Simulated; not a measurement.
**Two runs on Cu**

System: Cu (1 atom in the cell).
Method of run A: DFT PBE, scalar-relativistic, plane waves, PAW, no spin polarisation.

The structure derives from an entry of the Crystallography Open Database. Text and figures count atoms from 1; the logs count them from 0 in places.

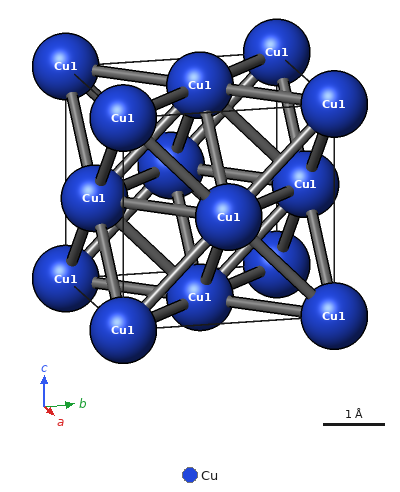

Figure 1. The input geometry (ball-and-stick view of the cell 4 times as large as that of the calculation, set on its symmetry axes, seen slightly off an axis; atoms are numbered from 1 in the order of the input). Near neighbours in the crystal (not all of them lie inside the picture): Cu has 12 Cu at 2.57 Å.

The input, run A:
```yaml
crystal:
  lattice:
    - [0.0, 1.8148741278, 1.8148741278]
    - [1.8148741278, 0.0, 1.8148741278]
    - [1.8148741278, 1.8148741278, 0.0]
  atoms:
    - { symbol: Cu, position: [0.0, 0.0, 0.0] }
basis:
  ecutwfc: 420
kpoints:
  mp_grid: { grid: [32, 32, 32] }
hamiltonian:
  xc: pbe
scf:
  occupations: { method: gaussian, width: 0.15 }
output:
  forces: true
  stress: true
  eigenvalues: true
```

Command:
```bash
dft run input.yaml --threads 1 --pin off --max-ram 2560MiB --backend cpu --events-out ev --progress --plain --runs-dir out
```

Hardware: 1 thread of Intel Xeon @ 2.50GHz (Skylake/Cascade Lake), 189 GiB of memory available, shared host.

Output, shortened to warnings, some set-up lines, iterations and results (run A):
```
Basis set: ecut = 420 eV, 259 PW (Γ), exchange–correlation on 36×36×36 points (8 copies of the dense FFT grid, shifted against one another)
Symmetry: 48 space group operations
k-points: 897 of 32768
Initial density: superposition of atomic densities (neutral atoms: chi_scale 0, normalization atom), corrected by the library's trained network
[...]
SCF iter   1: F=—  HF=-6625.175979 eV  |F-HF|=—  |Δ(HF+E_count)|=         —  Δρ=7.11e-4  dr2=1.44e-5  ethr=1.77e-3  ⟨swp⟩=5.0  Hψ=61820  notcnv=0
SCF iter   2: F=—  HF=-6625.176103 eV  |F-HF|=—  |Δ(HF+E_count)|=   1.24e-4  Δρ=3.74e-4  dr2=4.24e-6  ethr=7.59e-8  ⟨swp⟩=3.1  Hψ=32222  notcnv=0
SCF iter   3: F=—  HF=-6625.176116 eV  |F-HF|=—  |Δ(HF+E_count)|=   1.37e-5  Δρ=1.14e-4  dr2=5.72e-7  ethr=2.23e-8  ⟨swp⟩=2.0  Hψ=17209  notcnv=0
SCF iter   4: F=-6625.176117 eV  HF=-6625.176117 eV  |F-HF|=6.64e-8  |Δ(HF+E_count)|=   2.47e-7  Δρ=2.59e-5  dr2=1.54e-8  ethr=3.01e-9  ⟨swp⟩=2.0  Hψ=17211  notcnv=0
SCF iter   5: F=-6625.176117 eV  HF=-6625.176117 eV  |F-HF|=3.87e-10  |Δ(HF+E_count)|=   7.17e-8  Δρ=2.16e-6  dr2=1.14e-10  ethr=8.11e-11  ⟨swp⟩=2.2  Hψ=18057  notcnv=0
SCF iter   6: F=-6625.176117 eV  HF=-6625.176117 eV  |F-HF|=8.19e-12  |Δ(HF+E_count)|=  2.65e-10  Δρ=1.10e-7  dr2=8.89e-13  ethr=1.00e-12  ⟨swp⟩=1.9  Hψ=40195  notcnv=0
SCF 1 converged in 6 iterations: F = -6625.176117 eV  dr2 = 8.89e-13
SCF converged after 6 iterations
Free energy (F): -6625.176117 eV
Harris-Foulkes:  -6625.176117 eV  (|F-HF|=8.19e-12)
Internal energy: -6625.172966 eV  (E = F + TS)
E sigma→0 (E₀):  -6625.174541 eV
Entropy (-TS):   -0.003150 eV (-3.150 meV/atom)
Fermi energy:    16.534883 eV
--- Per-component energies (eV) ---
  E_band       = -363.702568
  E_kinetic    = 299.792535
  E_local      = -4072.778931  (includes V_loc(G=0)·N_el)
  E_nonlocal   = 389.880905
  E_hartree    = 1793.422940
  E_xc         = -89.484600
  E_vxc        = -115.472934  (∫ρ·V_xc dr)
  E_paw        = -1662.946388  (= ΣΔE_a)
  E_vpaw       = -451.970345  (= ΣTr[D̂ρ^β])
  E_aug_tail   = 0.000244  (compensation charges beyond the density's cutoff)
  E_ewald      = -3283.059671
  E_smearing   = -0.003150  (= −TS)
  E_closure    = 0.000000  (closes the sum)
  Σ components = -6625.176117   (vs F -6625.176117, Δ=0.00e0)
--- Forces (eV/Å), atoms counted from 1 ---
  atom   1  Cu    -0.00000000    -0.00000000    -0.00000000
  max |Σ_I F_I| component: 3.29e-32 eV/Å
--- Stress (GPa, compression-positive) ---
       -0.029560       0.000000       0.000000
        0.000000      -0.029560       0.000000
        0.000000       0.000000      -0.029560
  P = ⅓ Tr σ = -0.0296 GPa (-0.296 kbar)
```

The input of run B differs as follows (lines with − go, lines with + come):
```diff
-  mp_grid: { grid: [32, 32, 32] }
+  mp_grid: { grid: [28, 28, 28] }
+  write_density: true
+  write_potential: true
+  elf: true
+  volumetric_format: npy
```

How does run B compare with run A?

The free energy of run B is 0.24 meV per atom lower, which measures how much it depends on this numerical setting. The number of SCF iterations is the same. The irreducible k-points go from 897 to 624.

Output, shortened to warnings, some set-up lines, iterations and results (run B):
```
Basis set: ecut = 420 eV, 259 PW (Γ), exchange–correlation on 36×36×36 points (8 copies of the dense FFT grid, shifted against one another)
Symmetry: 48 space group operations
k-points: 624 of 21952
Initial density: superposition of atomic densities (neutral atoms: chi_scale 0, normalization atom), corrected by the library's trained network
[...]
SCF iter   1: F=—  HF=-6625.176220 eV  |F-HF|=—  |Δ(HF+E_count)|=         —  Δρ=7.33e-4  dr2=1.72e-5  ethr=1.77e-3  ⟨swp⟩=5.0  Hψ=42996  notcnv=0
SCF iter   2: F=—  HF=-6625.176343 eV  |F-HF|=—  |Δ(HF+E_count)|=   1.23e-4  Δρ=3.73e-4  dr2=4.27e-6  ethr=9.06e-8  ⟨swp⟩=3.1  Hψ=22267  notcnv=0
SCF iter   3: F=—  HF=-6625.176356 eV  |F-HF|=—  |Δ(HF+E_count)|=   1.37e-5  Δρ=9.79e-5  dr2=3.89e-7  ethr=2.25e-8  ⟨swp⟩=2.0  Hψ=11967  notcnv=0
SCF iter   4: F=-6625.176357 eV  HF=-6625.176357 eV  |F-HF|=6.90e-8  |Δ(HF+E_count)|=   2.39e-7  Δρ=2.71e-5  dr2=2.10e-8  ethr=2.05e-9  ⟨swp⟩=2.0  Hψ=11979  notcnv=0
SCF iter   5: F=-6625.176357 eV  HF=-6625.176357 eV  |F-HF|=4.17e-10  |Δ(HF+E_count)|=   7.19e-8  Δρ=2.10e-6  dr2=1.05e-10  ethr=1.11e-10  ⟨swp⟩=2.0  Hψ=11260  notcnv=0
SCF iter   6: F=-6625.176357 eV  HF=-6625.176357 eV  |F-HF|=7.28e-12  |Δ(HF+E_count)|=  2.46e-10  Δρ=1.20e-7  dr2=1.07e-12  ethr=1.00e-12  ⟨swp⟩=4.8  Hψ=43759  notcnv=0
SCF 1 converged in 6 iterations: F = -6625.176357 eV  dr2 = 1.07e-12
SCF converged after 6 iterations
Free energy (F): -6625.176357 eV
Harris-Foulkes:  -6625.176357 eV  (|F-HF|=7.28e-12)
Internal energy: -6625.173417 eV  (E = F + TS)
E sigma→0 (E₀):  -6625.174887 eV
Entropy (-TS):   -0.002939 eV (-2.939 meV/atom)
Fermi energy:    16.528765 eV
--- Per-component energies (eV) ---
  E_band       = -363.692654
  E_kinetic    = 299.794242
  E_local      = -4072.797028  (includes V_loc(G=0)·N_el)
  E_nonlocal   = 389.887157
  E_hartree    = 1793.438063
  E_xc         = -89.484279
  E_vxc        = -115.472502  (∫ρ·V_xc dr)
  E_paw        = -1662.952145  (= ΣΔE_a)
  E_vpaw       = -451.980979  (= ΣTr[D̂ρ^β])
  E_aug_tail   = 0.000244  (compensation charges beyond the density's cutoff)
  E_ewald      = -3283.059671
  E_smearing   = -0.002939  (= −TS)
  E_closure    = -0.000000  (closes the sum)
  Σ components = -6625.176357   (vs F -6625.176357, Δ=0.00e0)
--- Forces (eV/Å), atoms counted from 1 ---
  atom   1  Cu    -0.00000000     0.00000000     0.00000000
  max |Σ_I F_I| component: 1.60e-31 eV/Å
--- Stress (GPa, compression-positive) ---
       -0.025802       0.000000       0.000000
        0.000000      -0.025802       0.000000
        0.000000       0.000000      -0.025802
  P = ⅓ Tr σ = -0.0258 GPa (-0.258 kbar)
```

The two runs side by side:

| quantity | run A | run B |
| --- | --- | --- |
| outcome | converged | converged |
| free energy per atom (eV) | −6625.1761 | −6625.1764 |
| energy per atom, smearing taken to zero (eV) | −6625.1745 | −6625.1749 |
| gap on the mesh (eV) | 0.00 | 0.00 |
| pressure (GPa) | −0.03 | −0.03 |
| largest force (eV/Å) | 0.000 | 0.000 |
| SCF iterations | 6 | 6 |
| irreducible k-points | 897 | 624 |
| plane waves at Γ | 259 | 259 |
| wall time (shared host) | 22 s | 20 s |
